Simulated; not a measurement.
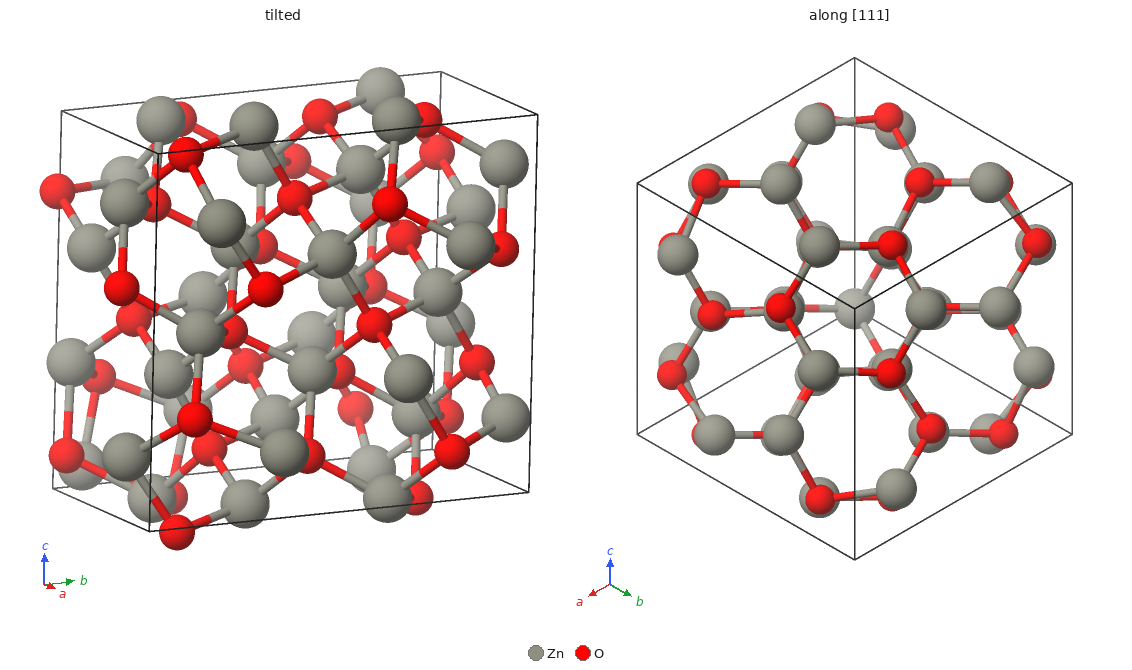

This ball-and-stick model is shown slightly off an axis and along [111]. Lines trace the edges of the simulation cell. Cell: a = 8.428 Å, b = 8.428 Å, c = 8.428 Å, α = 84.74°, β = 84.74°, γ = 84.74°.

Describe the arrangement of the atoms.

Its composition is Zn25O24. It is rhombohedral (trigonal R), space group R3 (No. 146). It has 49 atoms to the cell (25 Zn, 24 O). Taking every contact within bonding distance, one finds Zn 4 to 6 (mean 4.1) and O 4 to 5 (mean 4.2). Some metal-metal contacts may not be counted. The bonds build a three-dimensional framework.

The initial geometry was a structure listed in the Materials Project, repeated into a supercell with a point defect put in. The atoms were relaxed in a fixed cell with DFT PBE, scalar-relativistic, plane waves, PAW.

The PBE relaxation behind this (49 atoms in its input) took 74 s of wall time on 4 threads of Arm Neoverse V1, with a peak memory of 1.8 GiB. The host was shared with other jobs. The program was a development build.
